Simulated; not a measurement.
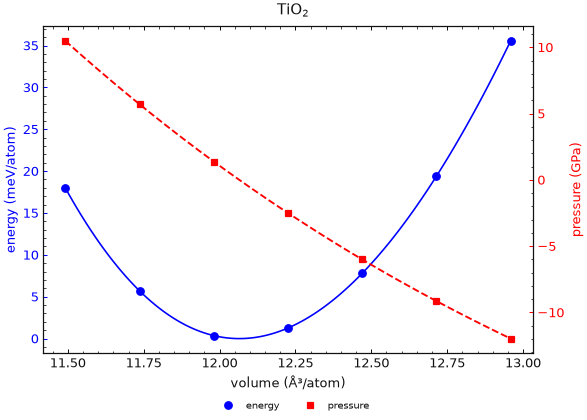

Plotted: energy and pressure against volume for TiO₂, space group C2/m (No. 12).

Starting cell:
```xyz
12
Lattice="6.1536 -1.8835 0.0000 6.1536 1.8835 0.0000 -1.9283 0.0000 6.3290" Properties=species:S:1:pos:R:3 pbc="T T T"
Ti   10.5189    0.0000    1.8329
Ti    1.8562    0.0000    1.7959
Ti   -0.1400    0.0000    4.4961
Ti    8.5226    0.0000    4.5330
O     3.8886    0.0000    1.8569
O     1.9846    0.0000    4.1297
O     8.7534    0.0000    6.2992
O     8.3943    0.0000    2.1993
O    10.3741    0.0000    3.9874
O     1.6255    0.0000    0.0298
O     6.4903    0.0000    4.4721
O     0.0047    0.0000    2.3416
```

Calculation: plane-wave DFT, no spin polarisation; energies at scaled volumes of the given cell, shape and fractions fixed, counted from the fit's minimum, third-order Birch-Murnaghan fit. Level: BLYP with D4.

```
       setting        value
        k mesh        8×8×4
   occupations  Fermi–Dirac
smearing width      0.05 eV
    potentials   built-in PAW
   wave cutoff       420 eV
density cutoff      1680 eV
```

> How stiff is the solid, and where is its volume at rest?

A third-order Birch–Murnaghan fit gives V0 = 12.06 Å³/atom, B0 = 195 GPa and B′ = 4.2.

> How does the pressure vary with volume?

It falls from 10.48 GPa at volume 11.49 Å³/atom to −11.97 GPa at 12.96 Å³/atom, and changes sign near 12.07 Å³/atom.

Note: the functional was run on potentials made for another functional; the atomic fractions, and in a volume scan the shape, are frozen while scaling, which makes layered, chain and framework solids too stiff.

Time and hardware: the BLYP+D4 equation of state behind this (12 atoms in its input) took 3.3 min of wall time on 2 threads of Arm Neoverse V1. The host was shared, and the program was a development build.
